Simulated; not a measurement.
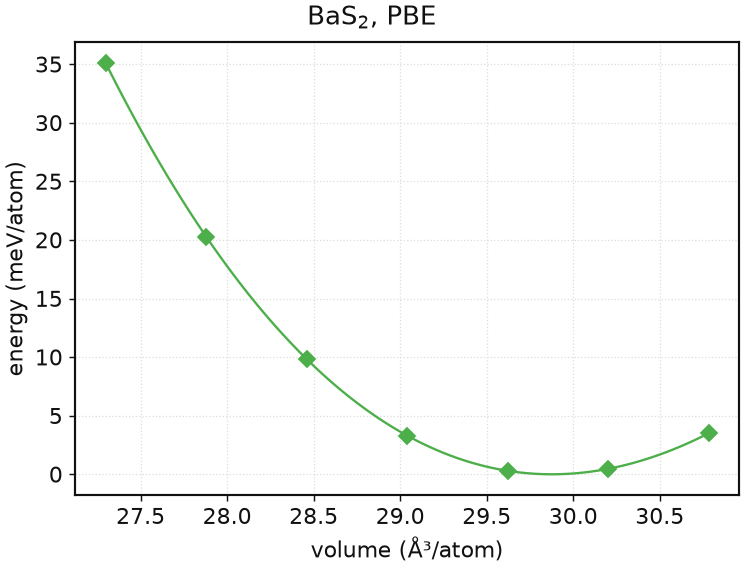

The picture above shows the energy against volume for BaS₂, space group C2/c (No. 15).

Structure:
```yaml
crystal:
  lattice:
    - [4.64950, -2.36800, 0.00000]
    - [4.64950, 2.36800, 0.00000]
    - [-4.27315, 0.00000, 7.91292]
  atoms:
    - { symbol: Ba, position: [0.14460, 0.85540, 0.25000] }
    - { symbol: Ba, position: [0.85540, 0.14460, 0.75000] }
    - { symbol: S, position: [0.51480, 0.80580, 0.02060] }
    - { symbol: S, position: [0.19420, 0.48520, 0.47940] }
    - { symbol: S, position: [0.48520, 0.19420, 0.97940] }
    - { symbol: S, position: [0.80580, 0.51480, 0.52060] }
```

Method: plane-wave DFT, no spin polarisation; energies at scaled volumes of the given cell, shape and fractions fixed, counted from the fit's minimum, third-order Birch-Murnaghan fit. Level: PBE.

- k mesh: 7×7×4
- occupations: Fermi–Dirac
- smearing width: 0.05 eV
- potentials: built-in PAW
- wave cutoff: 420 eV
- density cutoff: 1680 eV

From this curve and the settings, what does the calculation give for the pressure at the same points?

The pressure falls from 4.73 GPa at volume 27.30 Å³/atom to −1.20 GPa at 30.78 Å³/atom, and changes sign near 29.88 Å³/atom.

| volume (Å³/atom) | pressure (GPa) |
| --- | --- |
| 27.30 | 4.73 |
| 27.88 | 3.47 |
| 28.46 | 2.33 |
| 29.04 | 1.30 |
| 29.62 | 0.38 |
| 30.20 | −0.46 |
| 30.78 | −1.20 |

Keep in mind: the atomic fractions, and in a volume scan the shape, are frozen while scaling, which makes layered, chain and framework solids too stiff.

Time and hardware: the PBE equation of state behind this (6 atoms in its input) took 58 s on 2 threads of Arm Neoverse V1. The host was shared with other jobs. The program was a development build.
